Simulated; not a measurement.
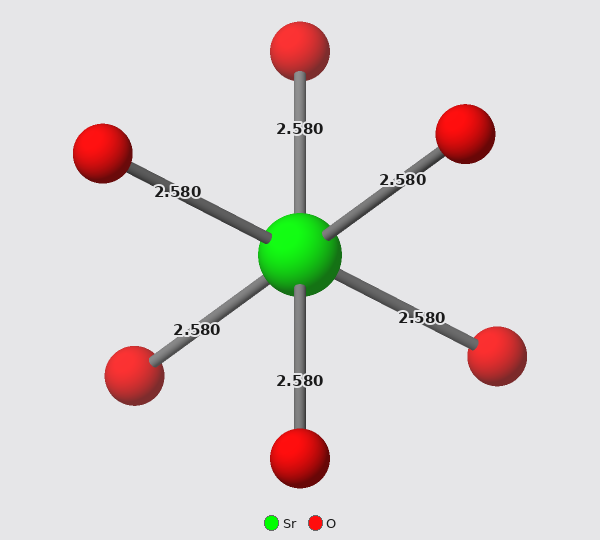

The surroundings of site Sr1 (at 0.500, 0.000, 0.000) in SrO (Fm-3m), with bond lengths in Å.

The cell is taken from a calculation's input that goes back to an entry of the Crystallography Open Database (an earlier step may have relaxed or displaced it).

```
Sr O
1.0
     5.15979    0.00000    0.00000
     0.00000    5.15979    0.00000
     0.00000    0.00000    5.15979
Sr O
4 4
Direct
  0.50000 0.00000 0.00000
  0.50000 0.50000 0.50000
  0.00000 0.00000 0.50000
  0.00000 0.50000 0.00000
  0.00000 0.00000 0.00000
  0.00000 0.50000 0.50000
  0.50000 0.00000 0.50000
  0.50000 0.50000 0.00000
```

Bond valence s = exp((R0 − d)/b), R0 fitted to published crystal structures with b = 0.37 Å; R0 in Å: Sr2+–O 2.105.

Q: Calculate the bond-valence sum of Sr1 from the bonds drawn.

A: 6 × 0.277 = 1.66 v.u., against a formal valence of 2: underbonded (bonds long for this ion) by 0.34.

Q: And over the whole structure?

A:
```json
{"site": "Sr1", "x, y, z": "0.500, 0.000, 0.000", "formal valence": "+2", "bond-valence sum": "1.68", "difference": "-0.32"}
{"site": "O1", "x, y, z": "0.000, 0.000, 0.000", "formal valence": "−2", "bond-valence sum": "1.68", "difference": "-0.32"}
```

These sums include all anions within 5 Å. The global instability index (root mean square of the differences over all atoms) is 0.32 v.u.: above 0.2, which by the usual rule of thumb marks a strained structure, or a parameter that doesn't suit the bond. The cell was not relaxed for this table, and a volume that is off by a few per cent shifts all sums together.

The HSE06 single point behind this (2 atoms in its input) took 2.3 s of wall time on 4 threads of Arm Neoverse V2, with a peak memory of 0.45 GiB. The command was `dft run input.yaml --threads 4 --pin off --max-ram 3686MiB --backend cpu --events-out ev --progress --plain --runs-dir out`. The host was shared with other jobs. The program was a development build.
